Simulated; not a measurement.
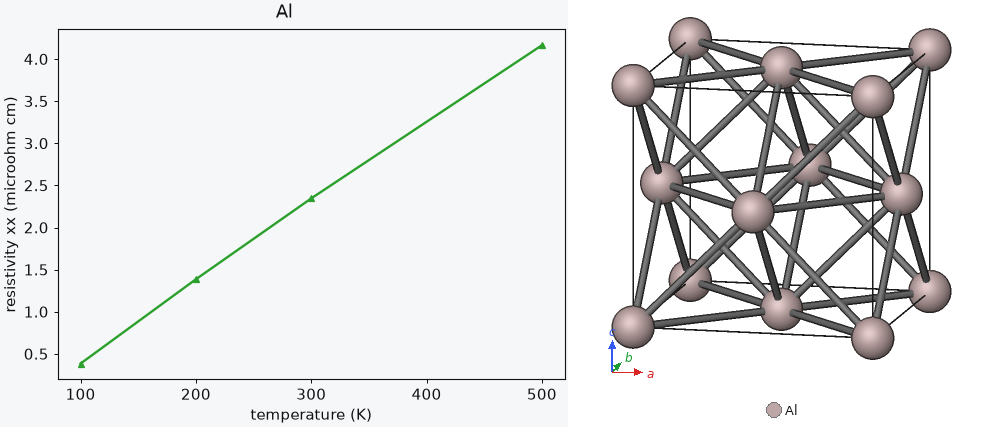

The plot gives the computed resistivity xx against temperature for Al, space group Fm-3m (No. 225). The conventional cell is drawn beside the plot.

Cell as given: a = 2.840 Å, b = 2.840 Å, c = 2.840 Å, α = 60.00°, β = 60.00°, γ = 60.00°; 1 atom.

Computed with an electronic-structure code: phonon-limited resistivity of a metal from the Boltzmann equation with electron-phonon coupling by linear response, and its product with the mean free path (xx yy zz), no spin-orbit coupling; plane waves with PAW datasets, Γ-centred k mesh. Level: PBEsol.

wave cutoff 420 eV; k mesh 20×20×20; occupations Fermi–Dirac; smearing width 0.15 eV; pressure 0 GPa; phonon method linear response; q mesh 4×4×4; fine mesh 24×24×24.

The resistivity yy equals the resistivity xx; the resistivity zz equals the resistivity xx.

> What does the resistivity xx do across the range?

It rises from 0.39 microohm cm at temperature 100 K to 4.16 microohm cm at 500 K.

> What does the calculation give for the electron-phonon coupling λ?

0.417.

> What does the calculation give for the transport coupling lambda?

0.338.

Note: fine mesh not converged; levels loosely converged; metal sensitive to the k mesh.

The PBEsol phonon run behind this needed 3.5 min of wall time on 2 threads (processor not recorded). The program was a development build.
